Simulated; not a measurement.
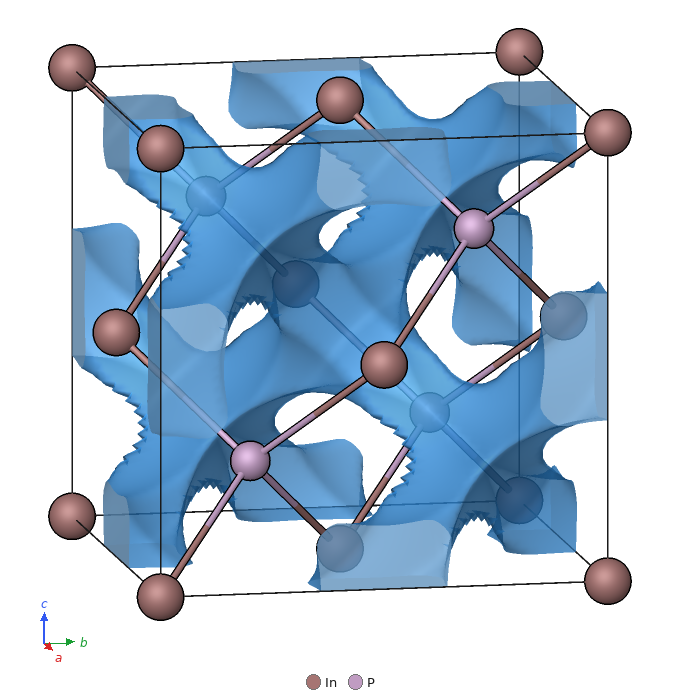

The blue surface encloses the points that the centre of a probe sphere of radius 0.70 Å can occupy in InP (F-43m, No. 216), computed on a grid of about 0.12 Å (1×1×1 cells shown, view slightly off an axis; pale faces close the region where the box cuts it).

Atoms are hard spheres with covalent radii (Cordero): In 1.42 Å, P 1.07 Å.

Source of the atomic positions: a calculation's input that goes back to an entry of the Crystallography Open Database (an earlier step may have relaxed or displaced it).

```yaml
crystal:
  lattice:
    - [5.90763, 0.00000, 0.00000]
    - [0.00000, 5.90763, 0.00000]
    - [0.00000, 0.00000, 5.90763]
  atoms:
    - { symbol: In, position: [0.00000, 0.00000, 0.00000] }
    - { symbol: P, position: [0.25000, 0.25000, 0.75000] }
    - { symbol: In, position: [0.00000, 0.50000, 0.50000] }
    - { symbol: P, position: [0.25000, 0.75000, 0.25000] }
    - { symbol: In, position: [0.50000, 0.00000, 0.50000] }
    - { symbol: P, position: [0.75000, 0.25000, 0.25000] }
    - { symbol: In, position: [0.50000, 0.50000, 0.00000] }
    - { symbol: P, position: [0.75000, 0.75000, 0.75000] }
```

Do these regions connect?

Where they connect, they form a three-dimensional network.

What share of the cell can the probe's centre reach?

About 14 % of the volume (30 Å³ of 206.2 Å³).

Give the largest included and the largest free sphere.

The largest sphere that fits anywhere has a diameter of 2.98 Å; the largest that can travel through the crystal, about 2.0 Å.

How does the connectivity change as the probe shrinks?

Below a radius of about 0.99 Å the space forms a three-dimensional network. These are grid estimates, good to about 0.05 Å.

Cost: the r2SCAN single point behind this (2 atoms in its input) needed 1.2 s on 4 threads of AMD EPYC 7R43 (Zen 3). Launch command: `dft run input.yaml --threads 4 --pin off --max-ram 3686MiB --backend cpu --events-out ev --progress --plain --runs-dir out`. The host was shared, and the program was a development build.
